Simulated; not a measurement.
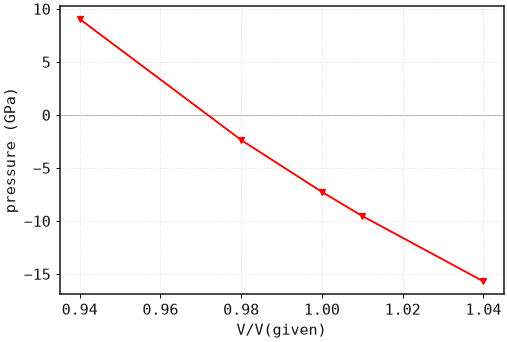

Plotted: pressure against V/V(given).

Calculation: periodic Kohn-Sham DFT of a crystal at fixed atoms, scaled to the stated factor times the given cell; pressure positive in compression. Level: LDA.

> For which of these solids was it computed?
A. TaS₂, R3m (No. 160), 20.4 Å³/atom
B. ZrB₂, P6/mmm (No. 191), 10.2 Å³/atom
C. AgI, P4/nmm (No. 129), 31.5 Å³/atom

B, ZrB₂: pressure from −15.7 GPa to 9.1 GPa. The others give: TaS₂, pressure from −11.3 GPa to 2.8 GPa; AgI, pressure from −5.314 GPa to −2.790 GPa.

For AgI, limits of the calculation: field gradient without spin-orbit coupling on heavy atoms; no spin-orbit coupling on heavy atoms; the volumes run don't bracket the minimum of the energy, so any equilibrium value is extrapolated; the atomic fractions, and in a volume scan the shape, are frozen while scaling, which makes layered, chain and framework solids too stiff.

For TaS₂, limits of the calculation: field gradient without spin-orbit coupling on heavy atoms; no gap: field gradients move with the k mesh; no spin-orbit coupling on heavy atoms; the atomic fractions, and in a volume scan the shape, are frozen while scaling, which makes layered, chain and framework solids too stiff.

For ZrB₂, limits of the calculation: no gap: field gradients move with the k mesh; the atomic fractions, and in a volume scan the shape, are frozen while scaling, which makes layered, chain and framework solids too stiff.

Time and hardware: 17 timed runs behind this (inputs of 3 to 4 atoms) needed 11 s to 3.1 min of wall time each (median 15 s), on one thread of Arm Neoverse V1. Launch command of the longest: `dft run input.yaml --threads 1 --pin off --max-ram 6144MiB --backend cpu --events-out ev --progress --plain --runs-dir out`. The hosts were shared with other jobs. The program was a development build.
